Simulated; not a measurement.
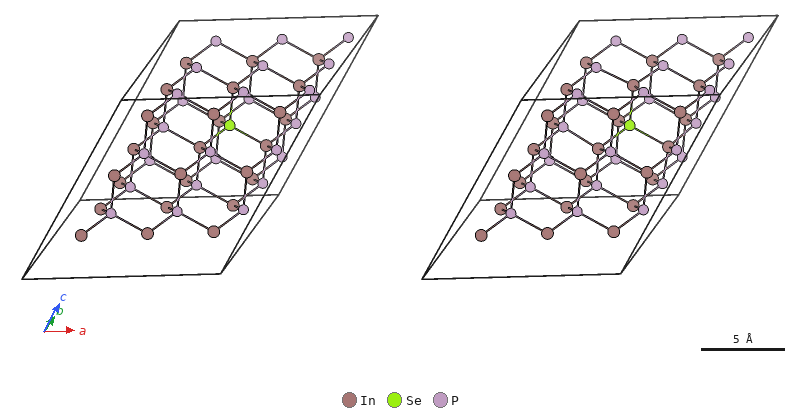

Two geometries of a defect cell of composition In$_{27}$P$_{26}$Se (cell charge +1), drawn at one scale. One is the start of a relaxation, the other its converged end. The picture is a ball-and-stick view of the cell of the calculation (origin shifted), seen from a free direction.

Level of theory: DFT, PBE, plane-wave PAW, default files, scalar-relativistic. (plane-wave cutoff 420 eV; k-point mesh 2 × 2 × 2; occupations fermi dirac; smearing width 0.01 eV; no spin polarisation; atoms relaxed in a fixed cell; force threshold 0.03 eV/Å; at most 40 steps)

Which geometry has the lower energy?

The right one is the relaxed one. The largest moves, 0.16 Å, are those of In atoms. By element the largest moves are In 0.16 Å, P 0.03 Å. Se stays in place. The cell stays as it was. Near-neighbour distances that change, for instance: In–Se 2.538 → 2.696 Å, In–P 2.538 → 2.514 Å. Bond angles that change, for instance: In–P–In 109.5° → 105.2°, Se–In–P 109.5° → 105.9°, P–In–P 109.5° → 112.8°. The energy falls by 0.532 eV per cell of the calculation in 2 accepted moves (3 points after the start). Largest force component: 0.98 eV/Å at the start, 0.029 eV/Å at the end. 1 step only repeated the SCF at the same geometry. The run took 63 s on 4 threads of Intel(R) Xeon(R) 6975P-C (Granite Rapids), with other jobs on the host, peak memory 6.5 GiB.

Limits of the set-up: the cell is charged, on a uniform background, and energies carry no finite-size correction.
